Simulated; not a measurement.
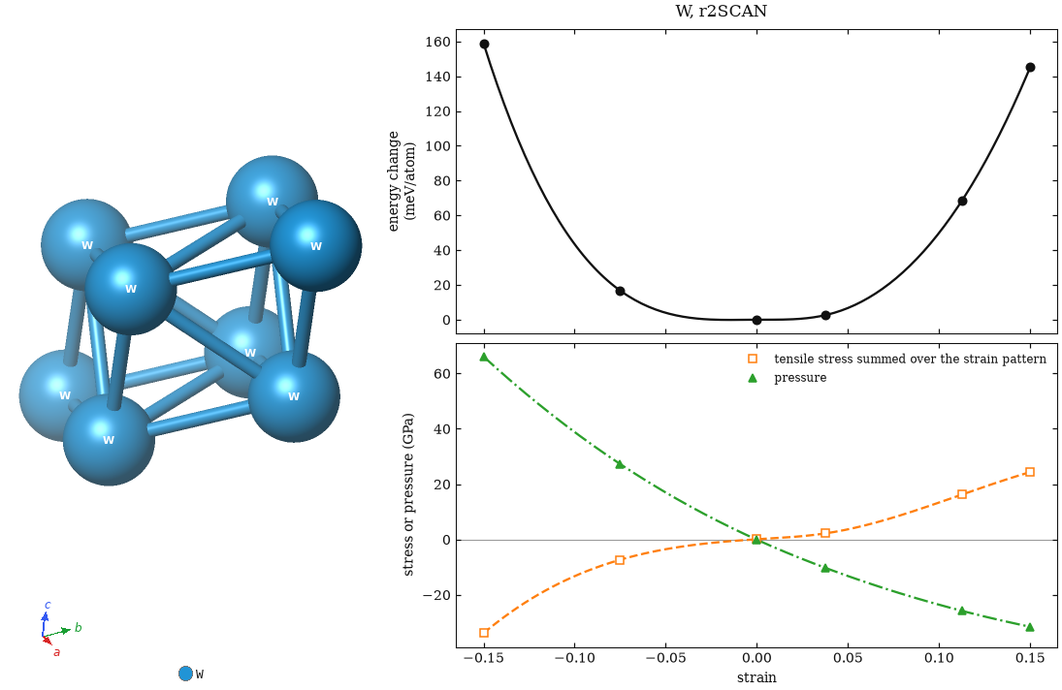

The picture above shows the energy change, tensile stress summed over the strain pattern and pressure against strain for W, space group Fm-3m (No. 225). The cell is drawn beside the plot.

Structure:
```xyz
1
Lattice="0.0000 2.0086 2.0086 2.0086 0.0000 2.0086 2.0086 2.0086 0.0000" Properties=species:S:1:pos:R:3 pbc="T T T"
W     0.0000    0.0000    0.0000
```

Calculation: homogeneous strain of a crystal along one Voigt pattern with engineering shear, fractional coordinates fixed, by plane-wave density functional theory with PAW datasets, free energies less that of the undisturbed cell, pressure positive in compression; scalar-relativistic. Level: r2SCAN, no spin polarisation.

- wave cutoff: 500 eV
- k mesh: 26×26×26
- occupations: Gaussian
- smearing width: 0.15 eV
- k shift: (0, 0, 0) (mesh steps)
- start: relaxed
- strain pattern: (0, 1, 0, 0, 0, 0) (xx yy zz yz xz xy with engineering shear)

Is the given structure stable along this path?

Yes: the energy rises on both sides of the starting structure, which is therefore a minimum along this path.

Read off the course of the tensile stress summed over the strain pattern.

It rises from −33.9 GPa at strain −0.1500 to 24.4 GPa at 0.1500, and changes sign near −0.001.

How does the pressure vary with strain?

It falls from 66.1 GPa at strain −0.1500 to −31.5 GPa at 0.1500, and changes sign near 0.000.

Run times: 6 of the runs behind this (r2SCAN single point) took 5.3 to 16 s of wall time each (median 13 s), on one thread of Intel Xeon 6975P-C (Granite Rapids). Launch command: `dft run input.yaml --threads 1 --pin off --max-ram 2560MiB --backend cpu --events-out ev --progress --plain --runs-dir out`. The hosts were shared, so the times are rough. The program was a development build.
